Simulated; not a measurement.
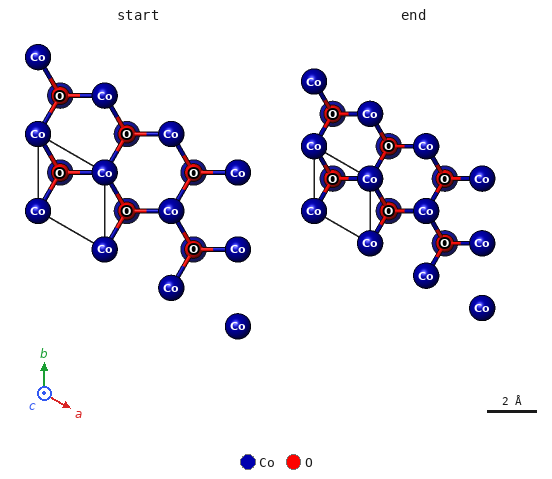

The structure of crystalline CoO (set up in P3m1) before (left) and after (right) a relaxation, at one scale.

Style: ball-and-stick. Shown: the cell of the calculation, repeated 3 × 2 × 1 with one cell outlined, along the c axis.

Case: no spin polarisation.

Theory: DFT PBEsol, scalar-relativistic, plane waves, PAW.

Input file:
```yaml
crystal:
  lattice:
    - [3.1976457435, 0.0, 0.0]
    - [-1.5988228718, 2.7692424462, 0.0]
    - [0.0, 0.0, 5.22870971]
  atoms:
    - { symbol: Co, position: [0.0, 0.0, 0.00347414] }
    - { symbol: Co, position: [0.3333333333, 0.6666666667, 0.50336241] }
    - { symbol: O, position: [0.0, 0.0, 0.37160885] }
    - { symbol: O, position: [0.3333333333, 0.6666666667, 0.8715556] }
basis:
  ecutwfc: 420
kpoints:
  mp_grid: { grid: [18, 18, 8] }
hamiltonian:
  xc: pbesol
scf:
  occupations: { method: gaussian, width: 0.1 }
  lower_state_search: "off"
output:
  forces: true
  stress: true
  eigenvalues: true
  write_density: true
  write_potential: true
  elf: true
  volumetric_format: npy
relax:
  adjacent_minimum: "off"
  f_tol: 0.01
  max_steps: 60
  cell: { stress_tol: 0.05 }
```

Run as
```bash
dft run input.yaml --threads 1 --pin off --max-ram 2560MiB --backend cpu --events-out ev --progress --plain --runs-dir out
```

Summarise the run.

After 14 accepted moves (18 points after the start) the energy has fallen by 0.826 eV per cell of the calculation. Largest force component: 0.087 eV/Å at the start, 0.00012 eV/Å at the end. Pressure: −22.21 GPa at the start and 0.00 GPa at the end. The line search rejected the trial step at point 6 of the run, counted from 0. At 3 points the geometry stayed and the basis and grid were re-selected for the new cell (energy shift of 19.8 meV per cell of the calculation at most each time). The largest moves relative to the cell, 0.13 Å, are those of Co1, Co2, O3 and O4. Co2 goes along +c. By element the largest moves are Co 0.13 Å, O 0.13 Å. The drawn cell changes as follows: a = b 3.198 → 2.691 Å (−15.9 %), c 5.229 → 5.866 Å (+12.2 %); the volume changes by −20.6 %. Some distances before and after: Co1–O4 1.971 → 1.862 Å, Co2–O4 1.925 → 1.906 Å, Co1–O3 1.925 → 1.906 Å. Bond angles that change, for instance: Co2–O3–Co2 108.5° → 92.5°, O4–Co1–O4 108.4° → 92.5°, Co1–O3–Co2 110.5° → 123.5°. The space group stays P6_3mc (No. 186).

Limits of the set-up: an element that often carries a moment was run without spin polarisation.

Cost: the PBEsol cell relaxation behind this (4 atoms in its input) needed 8.8 min on one thread of Intel Xeon Platinum 8488C (Sapphire Rapids), with a peak memory of 0.57 GiB. The host was shared with other jobs. The program was a development build.
